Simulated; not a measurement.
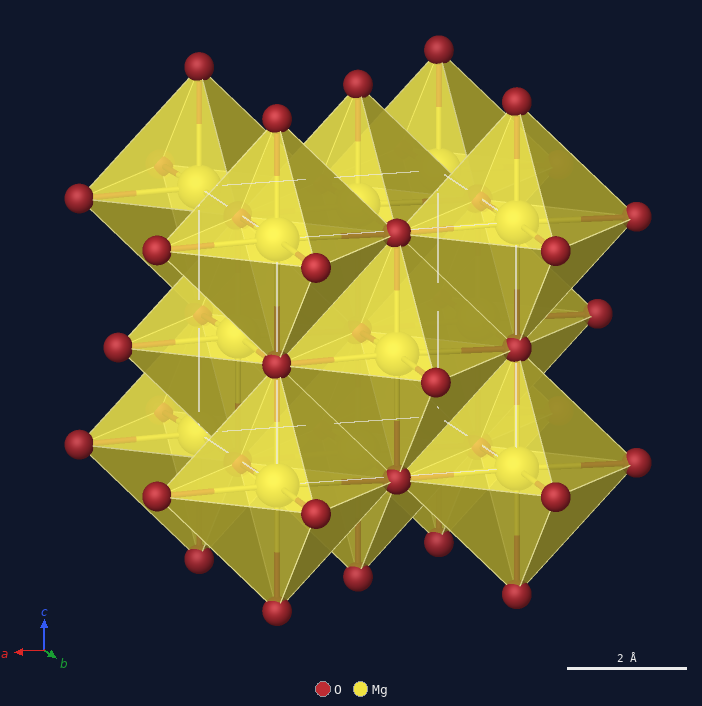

Drawn in the polyhedral manner and seen from a general direction. The drawn cell (a repeat of the simulation cell) is outlined; an atom on or near a face, edge or corner is repeated at each equivalent position. A few atoms beyond the faces are included.

MgO, a = 4.27 Å, b = 4.27 Å, c = 4.27 Å, α = 90.00°, β = 90.00°, γ = 90.00°.

The calculation used an electronic-structure code, DFT LDA, scalar-relativistic, plane waves, PAW, with 420 eV cutoff, k-points about 0.25 Å⁻¹ apart, Gaussian smearing of 0.05 eV, no spin polarisation.

> Metal or not?

An insulator at this level, with a gap of 4.27 eV on the k-mesh (the true edges may lie between mesh points, so the gap can be somewhat smaller).

> What pressure does the calculation give for this cell?

The computed pressure is -11.4 GPa (stretched: it would shrink).

It goes back to a measured structure from the Crystallography Open Database. The cell was then strained or its atoms displaced on purpose. An electronic-structure calculation with the program was run on it.

At this level of theory the cell isn't at rest (stretched, at -11 GPa), so its distances can differ from those at equilibrium, the more so the softer the solid.

Timing: the LDA single point behind this (2 atoms in its input) took 1.4 s (wall time) on one thread (processor not recorded). The program was a development build.
